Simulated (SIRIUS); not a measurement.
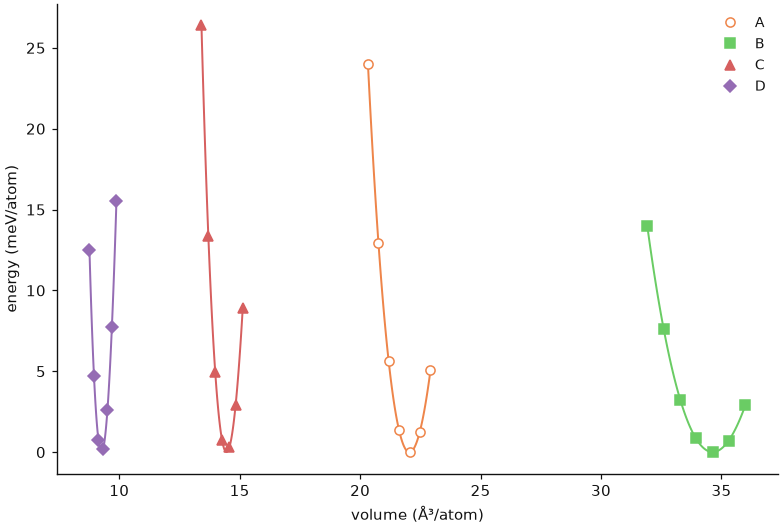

The picture above shows the energy against volume, with one curve for each compound, for Cu₂S, K₂S, Mg₂Ge and ZrH₂ (all in space group Fm-3m (No. 225)). The labels are replaced by letters.

How it was computed, with SIRIUS 7.12.0: all-electron LAPW DFT, no spin polarisation; energies at scaled volumes of the given cell, shape and fractions fixed, counted from the fit's minimum, third-order Birch-Murnaghan fit. Level: PBE.

occupations Fermi–Dirac; smearing width 0.05 eV; potentials all electron FP LAPW.

> Which letter stands for which compound?

A: Mg2Ge; B: K2S; C: Cu2S; D: ZrH2.

Cost: 4 timed runs behind this (PBE equation of state; inputs of 3 atoms) took 4.6 to 11 min of wall time each, on one thread of Arm Neoverse V1 or Arm Neoverse V2. The hosts were shared with other jobs.
